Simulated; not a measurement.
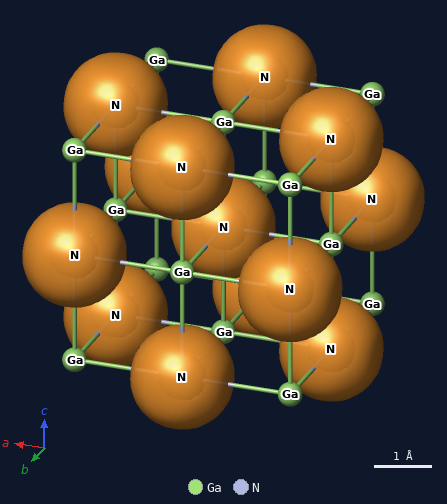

GaN. Isosurface of the electron localisation function at 0.65 (orange), seen at an oblique angle. Core shells and regions of very low density are left out. Sticks mark near contacts.

Space group Fm-3m; a cell that goes back to a database of computed crystals (as listed there, or changed since), not necessarily the ambient phase; computed pressure about 19 GPa in this cell.

Level of theory: Kohn-Sham DFT of a periodic cell, r2SCAN-EpsX with D3(BJ), built-in PAW.

Core electrons are frozen (PAW), and the valence fields are smoothed inside the atomic spheres.

```cif
data_structure
_symmetry_space_group_name_H-M 'P 1'
_symmetry_Int_Tables_number 1
_cell_length_a 4.0923
_cell_length_b 4.0923
_cell_length_c 4.0923
_cell_angle_alpha 90.000
_cell_angle_beta 90.000
_cell_angle_gamma 90.000
_cell_volume 68.53
loop_
_atom_site_label
_atom_site_type_symbol
_atom_site_fract_x
_atom_site_fract_y
_atom_site_fract_z
_atom_site_occupancy
Ga1 Ga 0.00000 0.00000 0.00000 1
Ga2 Ga 0.50000 0.50000 0.00000 1
Ga3 Ga 0.50000 0.00000 0.50000 1
Ga4 Ga 0.00000 0.50000 0.50000 1
N1 N 0.50000 0.00000 0.00000 1
N2 N 0.00000 0.50000 0.00000 1
N3 N 0.00000 0.00000 0.50000 1
N4 N 0.50000 0.50000 0.50000 1
```

Identify the bonds, lone pairs and shells in this picture.

Answer. At this value the surface marks out four regions wrapped around N (the valence shell of each), counted in one cell of 8 atoms. Any copies at cell faces, edges or corners count once.

Values along some short contacts:
Ga–N (2.05 Å): the ELF peaks at about 0.85 in the valence shell of N, 0.7 Å from its nucleus, and is about 0.40 at the midpoint.

Timing: the r2SCAN-EpsX+D3(BJ) band structure behind this (2 atoms in its input) took 6.8 min of wall time on one thread of Arm Neoverse N1, with a peak memory of 0.83 GiB. Launch command: `dft run input.yaml --threads 1 --pin off --max-ram 2560MiB --backend cpu --events-out ev --progress --plain --runs-dir out`. The host was shared with other jobs. The program was a development build.
